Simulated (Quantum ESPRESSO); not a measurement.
## Single-point calculation of HfS$_{2}$

HfS$_{2}$ (3 atoms in the cell), computed with Kohn-Sham DFT of a periodic cell, PBE, SG15 PBE 1.2, no spin polarisation (Quantum ESPRESSO 7.5).

The structure derives from a Materials Project entry.

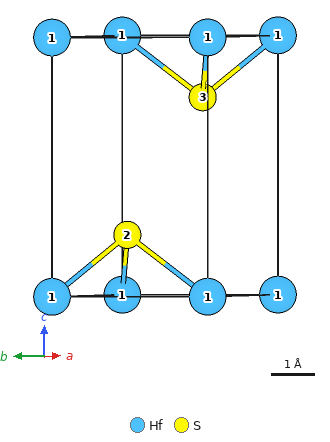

**Figure 1.** The structure (ball-and-stick view of the cell of the calculation, seen at an oblique angle; atoms are numbered from 1 in the order of the input). Near neighbours in the crystal (not all of them lie inside the picture): Hf has 6 S at 2.54 Å; S has 3 Hf at 2.54 Å.

Key numbers:

| quantity | value |
| --- | --- |
| outcome | converged |
| space group (tolerance 0.01 Å) | P-3m1 (164) |
| electrons treated | 38 |
| free energy | −6648.8129 eV |
| Fermi energy | 10.335 eV |
| gap on the k-point mesh | 1.16 eV |
| pressure | 2.29 GPa |
| largest force (length of the vector) | 0.216 eV/Å |
| hardware | 2 threads of Arm Neoverse V2, 24 GiB of memory available, shared host |
| wall time | 15 s (CPU time 29 s) |
| peak memory | 0.16 GiB |

Notes:

Points of doubt noted for this run: coarse mesh. Spin–orbit coupling is left out, which matters for Hf.

Input:
```
&CONTROL
  calculation = 'scf'
  prefix = 'pwscf'
  outdir = './tmp'
  pseudo_dir = './pseudo'
  tprnfor = .true.
  tstress = .true.
  disk_io = 'nowf'
/
&SYSTEM
  ibrav = 0
  nat = 3
  ntyp = 2
  ecutwfc = 65
  nbnd = 27
  occupations = 'smearing'
  smearing = 'fd'
  degauss = 0.00367493
/
&ELECTRONS
  conv_thr = 6d-10
  electron_maxstep = 120
  mixing_beta = 0.5
/
ATOMIC_SPECIES
Hf   178.4900 Hf_ONCV_PBE-1.2.upf
S     32.0600 S_ONCV_PBE-1.2.upf
CELL_PARAMETERS angstrom
   3.6396641800    0.0000000000    0.0000000000
  -1.8198320900    3.1520416411    0.0000000000
   0.0000000000    0.0000000000    6.0555624700
ATOMIC_POSITIONS crystal
Hf     0.0000000000    0.0000000000    0.0000000000
S      0.3333333333    0.6666666667    0.2360479500
S      0.6666666667    0.3333333333    0.7639520500
K_POINTS automatic
4 4 4 0 0 0
```

Launched with:
```bash
OMP_NUM_THREADS=1 mpirun -n 2 pw.x -nk 2 -in pw.in > pw.out
```

Output:
```
This program is part of the open-source Quantum ESPRESSO suite
     for quantum simulation of materials; please cite
         "P. Giannozzi et al., J. Phys.:Condens. Matter 21 395502 (2009);
         "P. Giannozzi et al., J. Phys.:Condens. Matter 29 465901 (2017);
         "P. Giannozzi et al., J. Chem. Phys. 152 154105 (2020);
          URL
     in publications or presentations arising from this work. More details at

     Message from routine setup:
     using ibrav=0 with symmetry is DISCOURAGED, use correct ibrav instead

     K-points division:     npool     =       2
     Subspace diagonalization in iterative solution of the eigenvalue problem:
     a serial algorithm will be used

     G-vector sticks info
     --------------------
     sticks:   dense  smooth     PW     G-vecs:    dense   smooth      PW
     Sum         847     847    253                33197    33197    5215

     Using Slab Decomposition

     bravais-lattice index     =            0
     lattice parameter (alat)  =       6.8780  a.u.
     unit-cell volume          =     468.8181 (a.u.)^3
     number of atoms/cell      =            3
     number of atomic types    =            2
     number of electrons       =        38.00
     number of Kohn-Sham states=           27
     kinetic-energy cutoff     =      65.0000  Ry
     charge density cutoff     =     260.0000  Ry
     scf convergence threshold =      6.0E-10
     mixing beta               =       0.5000
     number of iterations used =            8  plain     mixing
     Exchange-correlation= PBE
                           (   1   4   3   4   0   0   0)

     celldm(1)=   6.877968  celldm(2)=   0.000000  celldm(3)=   0.000000
     celldm(4)=   0.000000  celldm(5)=   0.000000  celldm(6)=   0.000000

     crystal axes: (cart. coord. in units of alat)
               a(1) = (   1.000000   0.000000   0.000000 )
               a(2) = (  -0.500000   0.866025   0.000000 )
               a(3) = (   0.000000   0.000000   1.663770 )

     reciprocal axes: (cart. coord. in units 2 pi/alat)
               b(1) = (  1.000000  0.577350 -0.000000 )
               b(2) = (  0.000000  1.154701  0.000000 )
               b(3) = (  0.000000 -0.000000  0.601045 )

     PseudoPot. # 1 for Hf read from file:
     Hf_ONCV_PBE-1.2.upf
     Pseudo is Norm-conserving, Zval = 26.0
     Generated using ONCVPSP code by D. R. Hamann
     Using radial grid of  602 points,  8 beta functions with:
                l(1) =   0
                l(2) =   0
                l(3) =   1
                l(4) =   1
                l(5) =   2
                l(6) =   2
                l(7) =   3
                l(8) =   3

     PseudoPot. # 2 for S  read from file:
     S_ONCV_PBE-1.2.upf
     Pseudo is Norm-conserving, Zval =  6.0
     Generated using ONCVPSP code by D. R. Hamann
     Using radial grid of  602 points,  4 beta functions with:
                l(1) =   0
                l(2) =   0
                l(3) =   1
                l(4) =   1

     atomic species   valence    mass     pseudopotential
     Hf               26.00   178.49000     Hf( 1.00)
     S                 6.00    32.06000     S ( 1.00)

     12 Sym. Ops., with inversion, found

   Cartesian axes

     site n.     atom                  positions (alat units)
         1        Hf     tau(   1) = (   0.0000000   0.0000000   0.0000000  )
         2        S      tau(   2) = (  -0.0000000   0.5773503   0.3927294  )
         3        S      tau(   3) = (   0.5000000   0.2886751   1.2710402  )

     number of k points=    13  Fermi-Dirac smearing, width (Ry)=  0.0037
                       cart. coord. in units 2pi/alat
        k(    1) = (   0.0000000   0.0000000   0.0000000), wk =   0.0312500
        k(    2) = (   0.0000000   0.0000000   0.1502612), wk =   0.0625000
        k(    3) = (   0.0000000   0.0000000  -0.3005224), wk =   0.0312500
        k(    4) = (   0.0000000   0.2886751   0.0000000), wk =   0.1875000
        k(    5) = (   0.0000000   0.2886751   0.1502612), wk =   0.1875000
        k(    6) = (   0.0000000   0.2886751  -0.3005224), wk =   0.1875000
        k(    7) = (   0.0000000  -0.5773503   0.0000000), wk =   0.0937500
        k(    8) = (   0.0000000  -0.5773503   0.1502612), wk =   0.1875000
        k(    9) = (   0.0000000  -0.5773503  -0.3005224), wk =   0.0937500
        k(   10) = (   0.2500000   0.4330127   0.0000000), wk =   0.1875000
        k(   11) = (   0.2500000   0.4330127   0.1502612), wk =   0.3750000
        k(   12) = (   0.2500000   0.4330127  -0.3005224), wk =   0.1875000
        k(   13) = (   0.0000000   0.2886751  -0.1502612), wk =   0.1875000

     Dense  grid:    33197 G-vectors     FFT dimensions: (  36,  36,  60)

     Initial potential from superposition of free atoms

     starting charge      37.8578, renormalised to      38.0000
     Starting wfcs are random

     Self-consistent Calculation

     iteration #  1     ecut=    65.00 Ry     beta= 0.50
     Davidson diagonalization with overlap
     ethr =  1.00E-02,  avg # of iterations = 13.9

     Threshold (ethr) on eigenvalues was too large:
     Diagonalizing with lowered threshold

     Davidson diagonalization with overlap
     ethr =  9.38E-04,  avg # of iterations =  1.1

     total energy              =    -488.56132877 Ry
     estimated scf accuracy    <       0.34912626 Ry

     iteration #  2     ecut=    65.00 Ry     beta= 0.50
     Davidson diagonalization with overlap
     ethr =  9.19E-04,  avg # of iterations =  2.0

     total energy              =    -488.63089605 Ry
     estimated scf accuracy    <       0.20044127 Ry

     iteration #  3     ecut=    65.00 Ry     beta= 0.50
     Davidson diagonalization with overlap
     ethr =  5.27E-04,  avg # of iterations =  2.0

     total energy              =    -488.67678348 Ry
     estimated scf accuracy    <       0.01498821 Ry

     iteration #  4     ecut=    65.00 Ry     beta= 0.50
     Davidson diagonalization with overlap
     ethr =  3.94E-05,  avg # of iterations =  2.8

     total energy              =    -488.67861856 Ry
     estimated scf accuracy    <       0.00116105 Ry

     iteration #  5     ecut=    65.00 Ry     beta= 0.50
     Davidson diagonalization with overlap
     ethr =  3.06E-06,  avg # of iterations =  6.1

     total energy              =    -488.67869590 Ry
     estimated scf accuracy    <       0.00013833 Ry

     iteration #  6     ecut=    65.00 Ry     beta= 0.50
     Davidson diagonalization with overlap
     ethr =  3.64E-07,  avg # of iterations =  2.0

     total energy              =    -488.67873427 Ry
     estimated scf accuracy    <       0.00001268 Ry

     iteration #  7     ecut=    65.00 Ry     beta= 0.50
     Davidson diagonalization with overlap
     ethr =  3.34E-08,  avg # of iterations =  2.0

     total energy              =    -488.67873580 Ry
     estimated scf accuracy    <       0.00000094 Ry

     iteration #  8     ecut=    65.00 Ry     beta= 0.50
     Davidson diagonalization with overlap
     ethr =  2.47E-09,  avg # of iterations =  2.0

     total energy              =    -488.67873604 Ry
     estimated scf accuracy    <       0.00000006 Ry

     iteration #  9     ecut=    65.00 Ry     beta= 0.50
     Davidson diagonalization with overlap
     ethr =  1.59E-10,  avg # of iterations =  3.1

     total energy              =    -488.67873606 Ry
     estimated scf accuracy    <          7.5E-09 Ry

     iteration # 10     ecut=    65.00 Ry     beta= 0.50
     Davidson diagonalization with overlap
     ethr =  1.97E-11,  avg # of iterations =  2.1

     total energy              =    -488.67873606 Ry
     estimated scf accuracy    <          8.0E-10 Ry

     iteration # 11     ecut=    65.00 Ry     beta= 0.50
     Davidson diagonalization with overlap
     ethr =  2.10E-12,  avg # of iterations =  2.0

     End of self-consistent calculation

          k = 0.0000 0.0000 0.0000 (  4139 PWs)   bands (ev):

   -52.2950 -20.9675 -20.8344 -20.8344  -3.2249  -2.3013  -2.2225  -2.1569
    -2.1569  -2.1122  -2.1122  -2.1063  -1.3722   5.2188   7.0187   7.0187
     9.7237   9.7505   9.7505  11.7424  11.7424  12.4157  15.2802  15.3741
    15.3741  15.6836  19.4369

          k = 0.0000 0.0000 0.1503 (  4169 PWs)   bands (ev):

   -52.2950 -20.9676 -20.8344 -20.8344  -3.1526  -2.3223  -2.2240  -2.1569
    -2.1569  -2.1122  -2.1122  -2.1063  -1.4827   5.5908   7.0315   7.0315
     8.9826   9.7058   9.7058  11.7279  11.7279  12.5869  15.5238  15.5238
    15.7860  16.0766  19.5107

          k = 0.0000 0.0000-0.3005 (  4182 PWs)   bands (ev):

   -52.2950 -20.9676 -20.8344 -20.8344  -3.0664  -2.3552  -2.2253  -2.1569
    -2.1569  -2.1122  -2.1122  -2.1063  -1.5925   6.1095   7.0446   7.0446
     8.1942   9.6618   9.6618  11.7133  11.7133  12.6709  15.6851  15.6851
    15.9976  17.1359  18.8621

          k = 0.0000 0.2887 0.0000 (  4149 PWs)   bands (ev):

   -52.2919 -20.9496 -20.9292 -20.8559  -2.6435  -2.2549  -2.2114  -2.1622
    -2.1576  -2.1174  -2.1062  -2.0524  -1.5098   5.9304   6.5599   7.1917
     7.3007   8.7914   9.4021  11.4334  12.9837  13.2652  15.2539  15.5246
    17.3035  17.7540  18.9227

          k = 0.0000 0.2887 0.1503 (  4143 PWs)   bands (ev):

   -52.2919 -20.9497 -20.9292 -20.8559  -2.5994  -2.2663  -2.2156  -2.1620
    -2.1575  -2.1174  -2.1062  -2.0476  -1.5559   5.8404   6.6414   7.2589
     7.2609   8.8633   9.4534  11.3507  13.0031  13.5914  14.8096  15.3263
    17.1061  17.4396  19.0634

          k = 0.0000 0.2887-0.3005 (  4142 PWs)   bands (ev):

   -52.2919 -20.9497 -20.9292 -20.8559  -2.5221  -2.2865  -2.2184  -2.1619
    -2.1575  -2.1174  -2.1062  -2.0334  -1.6526   6.0418   6.4311   7.2865
     7.5848   8.8004   9.0550  11.3483  13.0299  13.5732  14.8281  15.4727
    17.1564  17.5768  19.0711

          k = 0.0000-0.5774 0.0000 (  4144 PWs)   bands (ev):

   -52.2888 -21.0233 -20.9302 -20.8773  -2.2681  -2.2205  -2.1679  -2.1588
    -2.1275  -2.0998  -2.0840  -1.9879  -1.3918   4.9795   6.9262   7.3312
     7.3786   8.0341   8.5458  11.0622  13.7649  13.7758  16.1491  16.2454
    16.4615  17.7441  19.3820

          k = 0.0000-0.5774 0.1503 (  4152 PWs)   bands (ev):

   -52.2888 -21.0232 -20.9302 -20.8773  -2.2634  -2.2204  -2.1677  -2.1587
    -2.1275  -2.0998  -2.0840  -2.0169  -1.3572   4.9356   6.6360   7.2750
     7.4550   8.4771   8.6357  11.0069  13.7607  13.7897  15.7192  16.0150
    16.7964  17.1480  18.8443

          k = 0.0000-0.5774-0.3005 (  4148 PWs)   bands (ev):

   -52.2888 -21.0232 -20.9303 -20.8773  -2.2580  -2.2202  -2.1675  -2.1587
    -2.1275  -2.0998  -2.0840  -2.0446  -1.3248   4.8887   6.4652   7.2248
     7.4939   8.7203   8.8739  10.9149  13.7559  13.8089  15.6545  15.8181
    16.2567  17.3825  17.9970

          k = 0.2500 0.4330 0.0000 (  4159 PWs)   bands (ev):

   -52.2888 -20.9869 -20.9313 -20.9135  -2.2668  -2.2250  -2.1858  -2.1655
    -2.1600  -2.1287  -2.0882  -1.6707  -1.6309   5.7502   6.4198   6.9298
     7.3458   7.6753   8.5452  12.2644  13.0724  13.7111  15.0146  16.5355
    17.2812  18.7126  19.4200

          k = 0.2500 0.4330 0.1503 (  4154 PWs)   bands (ev):

   -52.2888 -20.9869 -20.9313 -20.9135  -2.2592  -2.2255  -2.1905  -2.1653
    -2.1600  -2.1287  -2.0883  -1.6850  -1.6179   5.7211   6.2333   7.0050
     7.5358   7.7283   8.5423  12.2867  12.8492  13.7479  15.1395  16.4552
    17.7149  17.9227  18.9428

          k = 0.2500 0.4330-0.3005 (  4140 PWs)   bands (ev):

   -52.2888 -20.9869 -20.9313 -20.9135  -2.2499  -2.2265  -2.1963  -2.1652
    -2.1600  -2.1287  -2.0884  -1.6952  -1.6089   5.6916   6.1053   7.0771
     7.5613   7.8879   8.5493  12.3241  12.6350  13.7690  15.2363  16.3785
    17.7370  18.1970  18.5508

          k = 0.0000 0.2887-0.1503 (  4143 PWs)   bands (ev):

   -52.2919 -20.9497 -20.9292 -20.8559  -2.5791  -2.2652  -2.2148  -2.1621
    -2.1575  -2.1174  -2.1062  -2.0411  -1.6002   6.1906   6.3394   7.3288
     7.4210   8.7268   9.0743  11.4089  13.0105  13.2729  15.2057  15.6830
    17.2668  18.0906  18.9155

     the Fermi energy is    10.3354 ev

!    total energy              =    -488.67873606 Ry
     estimated scf accuracy    <          2.5E-11 Ry
     smearing contrib. (-TS)   =      -0.00000012 Ry
     internal energy E=F+TS    =    -488.67873594 Ry

     The total energy is F=E-TS. E is the sum of the following terms:
     one-electron contribution =    -372.96891110 Ry
     hartree contribution      =     210.81013122 Ry
     xc contribution           =     -47.49672664 Ry
     ewald contribution        =    -279.02322942 Ry

     convergence has been achieved in  11 iterations

     Forces acting on atoms (cartesian axes, Ry/au):

     atom    1 type  1   force =     0.00000000    0.00000000    0.00000000
     atom    2 type  2   force =     0.00000000    0.00000000    0.00841351
     atom    3 type  2   force =    -0.00000000   -0.00000000   -0.00841351

     Total force =     0.011899     Total SCF correction =     0.000011

     Computing stress (Cartesian axis) and pressure

          total   stress  (Ry/bohr**3)                   (kbar)     P=       22.90
   0.00015379   0.00000000   0.00000000           22.62        0.00        0.00
   0.00000000   0.00015379   0.00000000            0.00       22.62        0.00
   0.00000000   0.00000000   0.00015951            0.00        0.00       23.46

=------------------------------------------------------------------------------=
   JOB DONE.
=------------------------------------------------------------------------------=
```

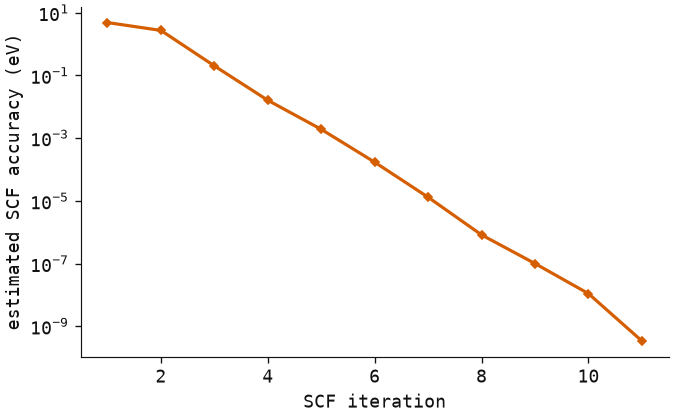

**Figure 2.** Convergence of the self-consistent field: estimated SCF accuracy against the iteration. The field takes 11 iterations in all.

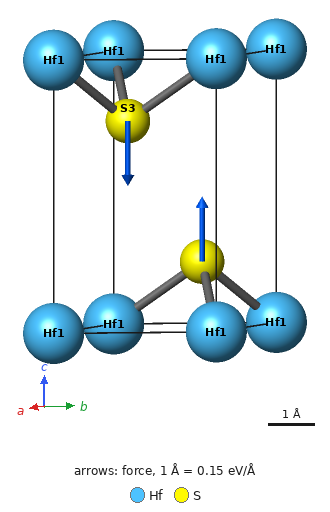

**Figure 3.** Forces on the atoms as blue arrows (ball-and-stick view of the cell of the calculation, seen at an oblique angle; atoms are numbered from 1 in the order of the input). The largest act on S2, S3 (0.22 eV/Å). The geometry is not a stationary point of this energy.
